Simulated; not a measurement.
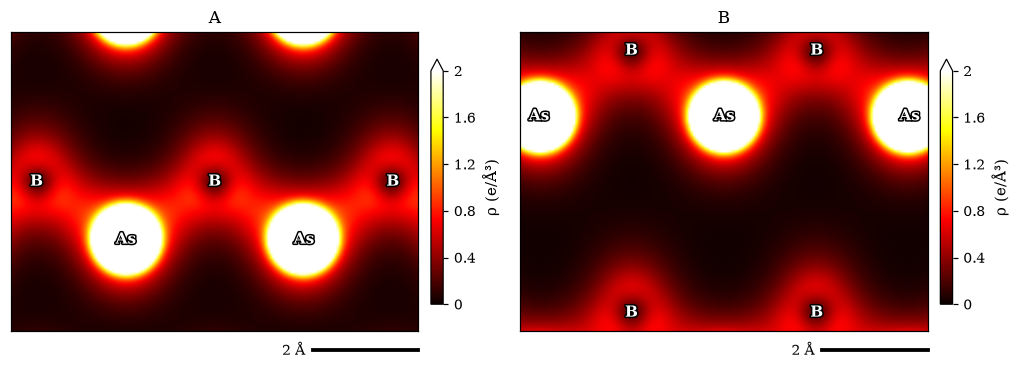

BAs. The valence pseudo-density of two cells that differ in size and shape, on the (11̄0) plane of each (indices in the axes of the calculation cell), at one length scale and on one colour scale; one has 12.5 and the other 15.3 Å³ an atom.

Method: DFT r2SCAN, scalar-relativistic, plane waves, PAW.

Core electrons are frozen (PAW), and the valence fields are smoothed inside the atomic spheres.

Which is the denser cell? Describe the effect of the change.

Panel A is the smaller cell, by 18 % in volume. From the larger cell to the smaller, the shortest B–As contact goes from 2.15 to 2.01 Å, and the density at its midpoint from 0.71 to 0.87 e/Å³; the pressure goes from −13 to 15 GPa; the Kohn–Sham gap goes from 1.5 eV to metallic.

Timing: of two timed runs behind this (r2SCAN single point; inputs of 2 atoms), the shorter took 15 s of wall time and the longer 27 s, on one thread of AMD EPYC (Zen 3). The hosts were shared with other jobs. The program was a development build.
